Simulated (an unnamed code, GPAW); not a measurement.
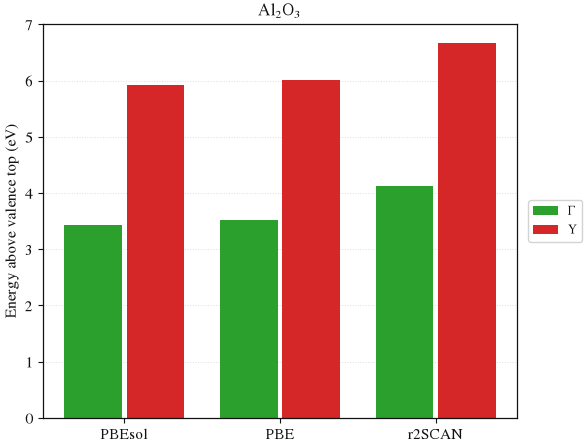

Lowest conduction level at each named k point, counted from the valence-band top at Γ, by several methods on one cell of Al2O3, space group Pnnm, 10 atoms in the cell; a = 4.61 Å, b = 9.56 Å, c = 3.12 Å, α = 90.00°, β = 90.00°, γ = 90.00°. All runs are without spin-orbit coupling and carry no moments. In reduced coordinates of the cell that was run, Y is (0.5, 0, 0).

```csv
method,program,Γ (eV),Y (eV)
PBEsol,unnamed code,3.43,5.92
PBE,unnamed code,3.52,6.01
r2SCAN,unnamed code,4.12,6.67
```

> Estimate the TB-mBJ values. It was run as: TB-mBJ, GPAW PAW data sets for LDA (gpaw-data 1.2.1), 4×2×6 k mesh, 800 eV cutoff, Fermi-Dirac smearing of 0.05 eV (GPAW).

A meta-GGA of this kind opens the gap over the LDA and GGA values shown, the highest of which is 3.52 eV (PBE) at Γ. TB-mBJ gives 5.92 eV at Γ and 8.29 eV at Y, which is +2.40 eV from PBE at Γ.

> How do the methods rank at Γ?

From low to high: PBEsol 3.43, PBE 3.52, r2SCAN 4.12, TB-mBJ 5.92 eV.

> Do the methods agree on which of these conduction levels is lowest?

Yes: all put it at Γ.

Settings. PBEsol: unnamed-code PAW, 6×3×9 k mesh, 420 eV cutoff, Fermi-Dirac smearing of 0.05 eV (unnamed code). PBE: unnamed-code PAW, 10×5×15 k mesh, 420 eV cutoff, Fermi-Dirac smearing of 0.05 eV (unnamed code). r2SCAN: unnamed-code PAW, 6×3×9 k mesh, 500 eV cutoff, Fermi-Dirac smearing of 0.05 eV (unnamed code).

These are four of the 12 methods that were run on this cell. The runs come from different programs and meshes, which adds differences of its own. The usual form of Al2O3 is corundum. PBEsol, r2SCAN and TB-mBJ: the PAW data sets were made with another functional. LDA, GGA and most meta-GGA functionals understate gaps. TB-mBJ: this is a model potential built to give gaps, with no total energy.

Wall-clock times with 10 atoms in the input: PBEsol band structure in the unnamed code, 9.8 s on 4 threads; PBE single point in the unnamed code, 14 s on 4 threads; r2SCAN band structure in the unnamed code, 21 s on 4 threads. They ran on Arm Neoverse V1 or Intel Xeon at 2.7 GHz. The times give a sense of scale, and aren't a controlled comparison. The hosts were shared, and the unnamed code was a development build.
